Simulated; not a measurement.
MnV2O6. A set of calculations on one system.

Space group C2/m; not relaxed (largest force 0.5 eV/Å); spin-polarised. Net moment 5.0 μB in the 9-atom cell of the calculation; other magnetic orders weren't tried.

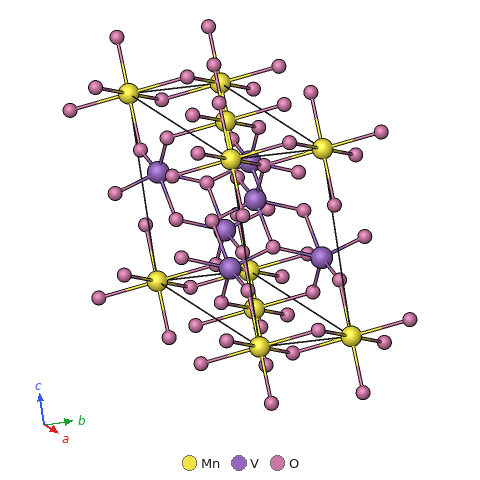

The conventional cell.

Input file:

```
crystal:
  lattice:
    - [0.0, -3.535, 0.0]
    - [-4.6445, 1.7675, 0.0]
    - [2.6033475379, 0.0, -6.2418547401]
  atoms:
    - { symbol: Mn, position: [0.0, 0.0, 0.0], spin: 4.0 }
    - { symbol: V, position: [0.1906, 0.3812, 0.6476], spin: 2.0 }
    - { symbol: V, position: [0.8094, 0.6188, 0.3524], spin: 2.0 }
    - { symbol: O, position: [0.343, 0.686, 0.8841] }
    - { symbol: O, position: [0.657, 0.314, 0.1159] }
    - { symbol: O, position: [0.0344, 0.0688, 0.7116] }
    - { symbol: O, position: [0.9656, 0.9312, 0.2884] }
    - { symbol: O, position: [0.3061, 0.6122, 0.436] }
    - { symbol: O, position: [0.6939, 0.3878, 0.564] }
magnetization:
  spin_polarized: true
basis:
  ecutwfc: 500
  fft_grid_basis: typed
kpoints:
  mp_grid: { grid: [8, 8, 4] }
hamiltonian:
  xc: r2scan
scf:
  occupations: { method: gaussian, width: 0.05 }
output:
  forces: true
  stress: true
  eigenvalues: true
  bader: true
  write_density: true
  volumetric_format: npy
  populations: true
  elf: true
```

Command:

```sh
dft run input.yaml --threads 2 --pin off --max-ram 4096MiB --backend cpu --events-out ev --progress --plain --runs-dir out
```

The picture shows the conventional cell (a = 9.29 Å, b = 3.54 Å, c = 6.76 Å, α = 90.00°, β = 112.64°, γ = 90.00°).

Method: DFT r2SCAN, scalar-relativistic, plane waves, PAW.

Core electrons are frozen (PAW), so the maps are meaningful between the atoms, not at the nuclei.

### 1. Bonding charge

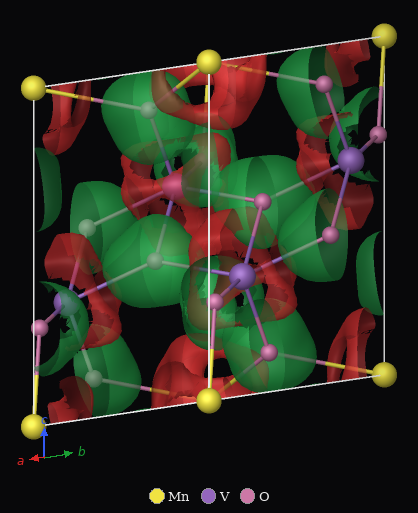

Density of the crystal less the sum of free-atom densities: green surfaces at +0.06 and red ones at −0.06 e/Å³, in the conventional cell seen along [110] (the regions close to the nuclei are left out). Cores are masked to 0.9 Å (Mn), 0.9 Å (V) and 0.6 Å (O).

Q: What does the deformation density say about the bonding?

A: O–V (1.67 Å): Δρ is +0.25 e/Å³ at the midpoint (inside or at the edge of a masked core, so read it with care). Mn–O (2.09 Å): Δρ is +0.02 e/Å³ at the midpoint (close to a masked core, so read it with care). V–V (3.17 Å): Δρ is −0.02 e/Å³ at the midpoint. Mn–V (3.43 Å): Δρ is +0.02 e/Å³ at the midpoint. Over the whole cell, outside the masked cores, the largest gain lies at the edge of the masked cores of V and O, and the largest loss lies at the edge of the masked core of V. In all about 0.29 e an atom is rearranged against the free atoms. Bader charges: Mn +1.67, V +2.31 and O −1.11 to −1.00 e.

### 2. States by energy

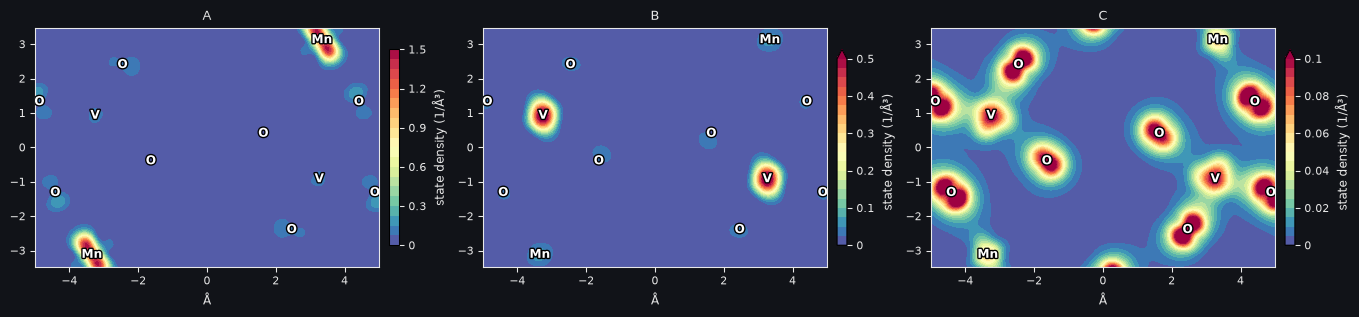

MnV2O6: densities of the states in three energy windows, on the (010) plane of the conventional cell.

Q: The windows, about the valence-band maximum, are −7.0 to −4.6 eV, −0.6 to 0.0 eV and +1.0 to +1.6 eV. Which panel shows which?

A: Panel A: −0.6 to 0.0 eV, the top of the valence band, mainly Mn 3d (50 %), O 2p (30 %) and V 3d (10 %).
Panel B: +1.0 to +1.6 eV, the bottom of the conduction band, mainly V 3d (75 %) and O 2p (20 %).
Panel C: −7.0 to −4.6 eV, the lower third of the upper valence band, mainly O 2p (70 %) and V 3d (20 %).
The characters are Löwdin shares on a minimal set of atomic orbitals.

### 3. Doping

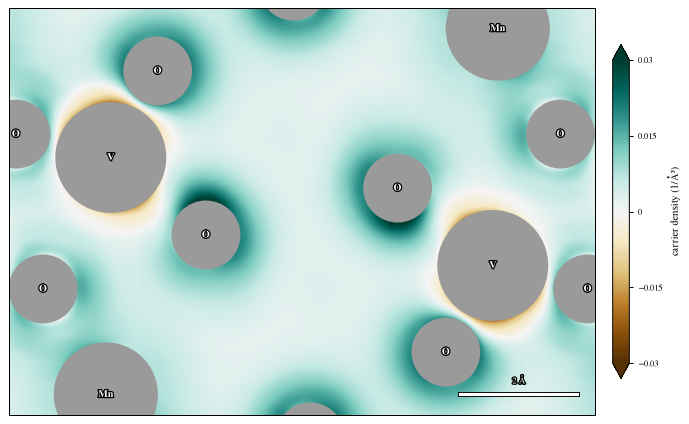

Where the extra electron sits when 0.5 electron is added to the 9-atom cell of the calculation (uniform compensating background, atoms fixed); the change of density for each carrier, counted positive where the carrier is: a map on the (010) plane of the conventional cell, with grey discs over the atomic cores. Cores are masked to 0.9 Å (Mn), 0.9 Å (V) and 0.6 Å (O).

Q: Where does the doped charge go?

A: Summed over atomic cells sized by the Bader volumes, the added electron divides as O about 70 %, V about 20 % and Mn about 10 %; the most favoured element is V, which fills 15 % of the volume.
Over the whole cell, outside the cores, it is densest at the edge of the masked core of V.
Screening moves a further 0.1 e the other way for each carrier.
These are shares of the net change, screening included; the states that take the carrier can be more concentrated.
The cell's moment goes from 5.00 to 5.50 μB.

### 4. Putting it together

Charge passes from V (Pauling electronegativity 1.63, the largest loss an atom) to O (3.44, the largest gain), the direction that the scale predicts; the Bader charges fall short of whole formal charges, as they usually do. The electron favours V (20 % of it on 15 % of the volume), in line with the bottom of the conduction band, which is mainly V 3d. A carrier enters the states at the band edge, and screening then spreads part of it over the cell.

Timing: 3 timed runs behind this (inputs of 9 atoms) needed 43 s to 3.3 min of wall time each, on 2 threads of Arm Neoverse V1. The hosts were shared, so the times are rough. The program was a development build.
